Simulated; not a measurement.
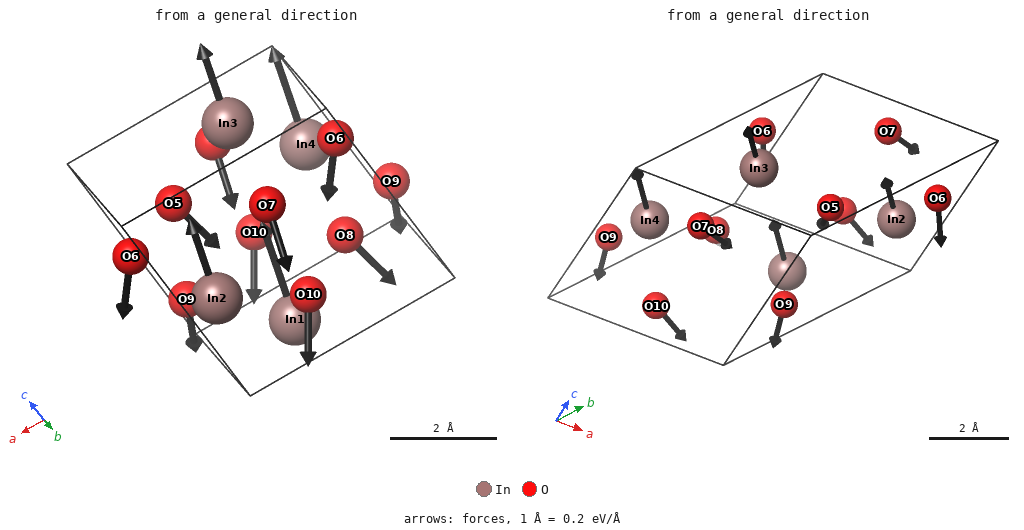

Figure: spheres-only view from two general directions. Thin lines show the cell (the run's own, in a reduced setting), with boundary atoms drawn in all their periodic places. The arrows are the computed forces on the atoms.

System: In2O3. The calculation used an electronic-structure code, DFT LDA, scalar-relativistic, plane waves, PAW, with plane-wave cutoff 420 eV, k-points about 0.23 Å⁻¹ apart, Gaussian smearing of 0.05 eV, no spin polarisation.

Q: Has this structure been optimised to equilibrium?

A: No. The atoms still feel forces of up to about 0.32 eV/Å, far above a usual threshold of 0.01 to 0.03 eV/Å.

Q: Find the atom with the largest force.

A: In1 and In4, about 0.32 eV/Å.

Starting structure: a structure as deposited in the Crystallography Open Database. The cell was then strained or its atoms displaced on purpose. A calculation with the program used it as input.

Timing: the LDA single point behind this (10 atoms in its input) took 11 s of wall time on 2 threads of Arm Neoverse V2, with a peak memory of 0.43 GiB. The host was shared, and the program was a development build.
